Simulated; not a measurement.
System: WSeS.

The calculation's input:

```
crystal:
  lattice:
    - [3.2334311893, 0.0, 0.0]
    - [-1.6167155947, 2.8002335513, 0.0]
    - [0.0, 0.0, 12.8275799299]
  atoms:
    - { symbol: W, position: [0.3333333333, 0.6666666667, 0.2597789475] }
    - { symbol: W, position: [0.6666666667, 0.3333333333, 0.7402210525] }
    - { symbol: Se, position: [0.3333333333, 0.6666666667, 0.8726371158] }
    - { symbol: Se, position: [0.6666666667, 0.3333333333, 0.1273628842] }
    - { symbol: S, position: [0.6666666667, 0.3333333333, 0.3790457468] }
    - { symbol: S, position: [0.3333333333, 0.6666666667, 0.6209542532] }
kpoints:
  mp_grid: { grid: [12, 12, 2] }
  band_path:
    path:
      - [0.0, 0.0, 0.0]
      - [0.5, 0.0, 0.0]
      - [0.3333333333, 0.3333333333, 0.0]
      - [0.0, 0.0, 0.5]
      - [0.5, 0.0, 0.5]
      - [0.3333333333, 0.3333333333, 0.5]
      - [0.177083, 0.177083, 0.0]
    npoints: 1
hamiltonian:
  xc: r2scan
scf:
  occupations: { method: fixed }
  n_extra_bands: 5
output:
  forces: true
  stress: true
  eigenvalues: true
  write_density: true
  write_potential: true
  elf: true
  volumetric_format: npy
```

Run with:

```sh
dft run input.yaml --threads 4 --pin off --max-ram 5529MiB --backend cpu --events-out ev --progress --plain --runs-dir out
```

Below, planes, directions and counts refer to the conventional cell (a = 3.23 Å, b = 3.23 Å, c = 12.83 Å, α = 90.00°, β = 90.00°, γ = 120.00°).

Space group P-3m1; a cell that goes back to a database of computed crystals (as listed there, or changed since), not necessarily the ambient phase; started from the database structure prototype, which need not be the ambient phase.

These are results of an electronic-structure code, DFT, r2SCAN, plane waves, PAW, not measurements.

> What will maps of the valence pseudo-density and electron localisation function show?

W–S (2.41 Å): ρ is about 0.63 e/Å³ halfway; the ELF peaks at about 0.85 in the valence shell of S, 0.8 Å from its nucleus, and is about 0.50 at the midpoint.
W–Se (2.52 Å): ρ is about 0.57 e/Å³ halfway; the ELF is about 0.55 at the midpoint.

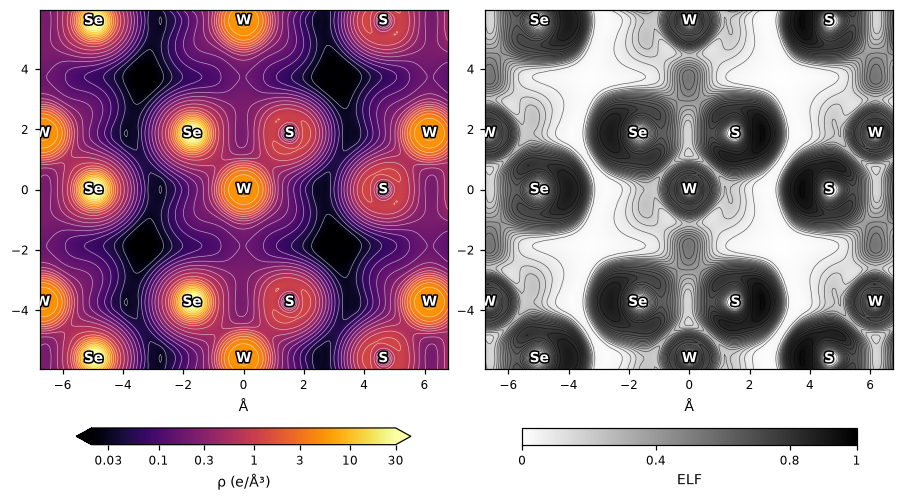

Computed valence pseudo-density and electron localisation function on the (110) plane of the conventional cell, in this order. 

The density is the valence pseudo-density of a PAW calculation; it isn't the true density close to the nuclei.

The r2SCAN single point behind this (6 atoms in its input) took 8.6 s of wall time on 4 threads of Arm Neoverse V2, with a peak memory of 0.74 GiB. The host was shared with other jobs. The program was a development build.
